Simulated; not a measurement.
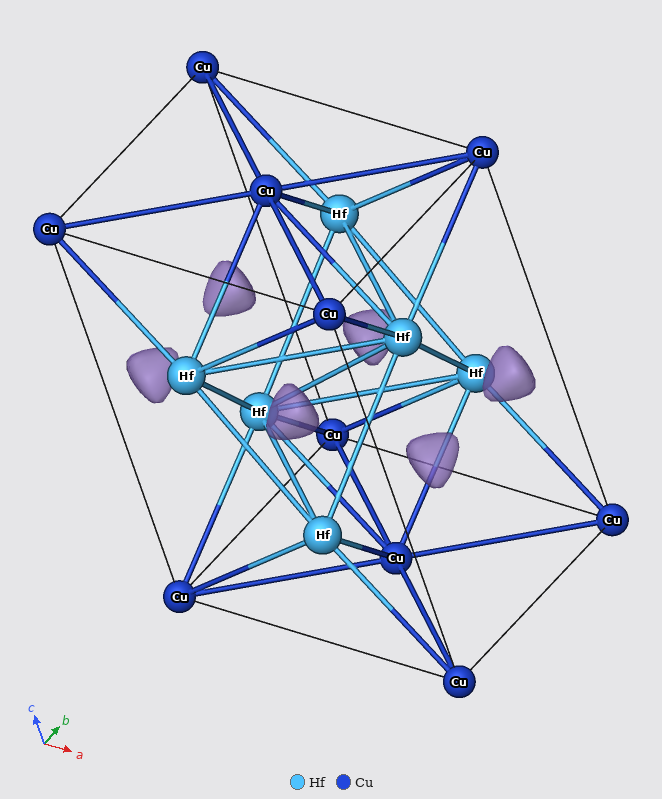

The picture shows: Hf2Cu. Isosurface of the ELF at 0.7 (purple), seen at an oblique angle. Only the valence region is drawn (cores and ρ < 0.01 e/Å³ removed). Sticks mark near contacts.

Space group C2/m; changed on purpose from its base cell (equal xy, yz and zx shear strains of -2 %, PAW files); not relaxed (largest force 0.7 eV/Å); computed pressure about −3 GPa in this cell; computed without spin polarisation.

The calculation used DFT, PBEsol, PAW with the program's default frozen-core files, scalar-relativistic.

In a PAW calculation such maps are meaningful between the atoms, not at the nuclei.

Identify the bonds, lone pairs and shells in this picture.

Answer. At this value the surface marks out four pockets between the atoms, centred on no nucleus (multi-centre or interstitial), counted in one cell of 6 atoms. Regions shared between cells count once. Along the contacts the grid gives the following. Hf–Cu (2.81 Å): the ELF is about 0.20 at the midpoint; no shared electron pair shows on this line. Hf–Hf (2.95 Å): the ELF is about 0.20 at the midpoint (no localised pair shows between them).

Does the calculation give a band gap?

Answer. It has no gap at the Fermi level in this calculation.

Time and hardware: the run behind this (3 atoms in its input) took 3.6 min of wall time on one thread of Arm Neoverse V1, with a peak memory of 1.8 GiB. Command: `dft run input.yaml --threads 1 --pin off --max-ram 4096MiB --backend cpu --events-out ev --progress --plain --runs-dir out`. The host was shared, so the time is rough. The program was a development build.
